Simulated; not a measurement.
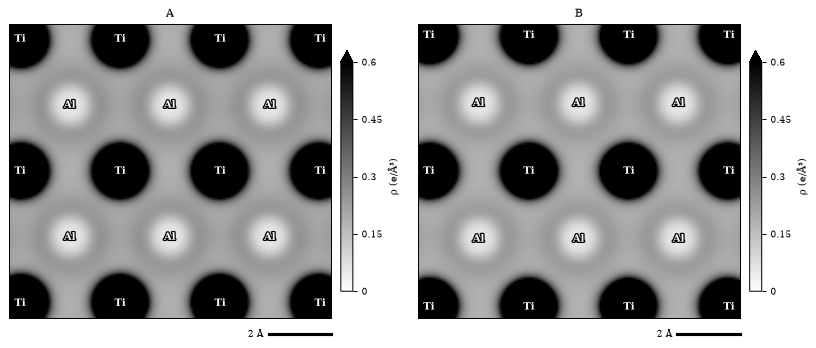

TiAl. The valence pseudo-density of two cells that differ in size and shape, on the (101̄) plane of each (indices in the axes of the calculation cell), at one length scale and on one colour scale: B has 15.2 Å³ an atom and A 14.4.

These are results of an electronic-structure code, DFT LDA, scalar-relativistic, plane waves, PAW, not measurements.

The density is the valence pseudo-density of a PAW calculation; it isn't the true density close to the nuclei.

Q: What does the compression do to the bonding and the properties?

A: From the larger cell to the smaller, the shortest Ti–Al contact goes from 2.71 to 2.66 Å, and the density at its midpoint from 0.21 to 0.23 e/Å³; the pressure goes from 0.2 to 9 GPa.

PAW datasets: the set soft_1.

Cost: two timed runs behind this (LDA single point; inputs of 2 atoms) took 4.7 s of wall time each, on one thread of AMD EPYC 9R45 (Zen 5). The hosts were shared, so the times are rough. The program was a development build.
